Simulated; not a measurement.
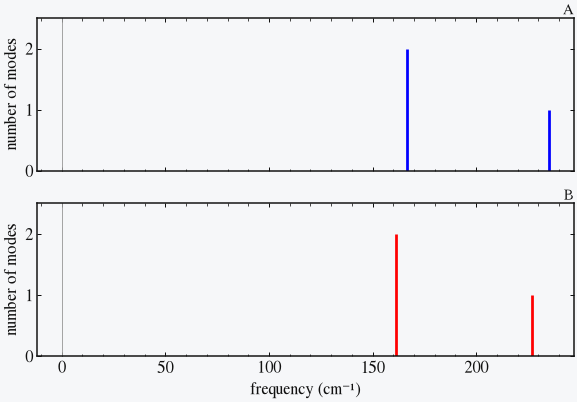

The figure compares two calculations of the zone-centre optical phonon frequencies (the three acoustic modes are left out). The first is for NbRh, space group P4/mmm (No. 123).

The given structure:
```cif
data_structure
_symmetry_space_group_name_H-M 'P 1'
_symmetry_Int_Tables_number 1
_cell_length_a 2.7878
_cell_length_b 2.7878
_cell_length_c 3.7922
_cell_angle_alpha 90.000
_cell_angle_beta 90.000
_cell_angle_gamma 90.000
_cell_volume 29.47
loop_
_atom_site_label
_atom_site_type_symbol
_atom_site_fract_x
_atom_site_fract_y
_atom_site_fract_z
_atom_site_occupancy
Nb1 Nb 0.00000 0.00000 0.00000 1
Rh1 Rh 0.50000 0.50000 0.50000 1
```

How it was computed, with an electronic-structure code: harmonic phonon frequencies at the zone centre with atoms at rest in the given cell, without the long-range term of polar modes, the three translations left out, imaginary frequencies are negative; plane waves with PAW datasets, Γ-centred k mesh. Level: LDA, no spin polarisation.

wave cutoff 420 eV; k mesh 14×14×12; occupations Fermi–Dirac; smearing width 0.15 eV; volume relative to the relaxed cell 0.98; phonon method linear response.

In the second, the cell is expanded by 1.3 % in volume, to 14.92 Å³/atom, with its shape relaxed. The second calculation uses k mesh 16×16×12.

Which of A and B is the second calculation, and what did the change do?

B. The highest mode falls from 235.3 to 227.0 cm⁻¹ (−3.5 %) and the lowest optical mode falls from 166.7 to 161.1 cm⁻¹ (−3.4 %). The shift of the highest mode amounts to a Grüneisen parameter of 2.87.

For both, limits of the calculation: metal sensitive to the k mesh.

Of two timed runs behind this (LDA phonon), the shorter needed 78 s of wall time and the longer 1.7 min, on one thread of Arm Neoverse V2. Launch command: `dft run input.yaml --threads 1 --pin off --max-ram 3072MiB --backend cpu --events-out ev --progress --plain --runs-dir out`. The hosts were shared, so the times are rough. The program was a development build.
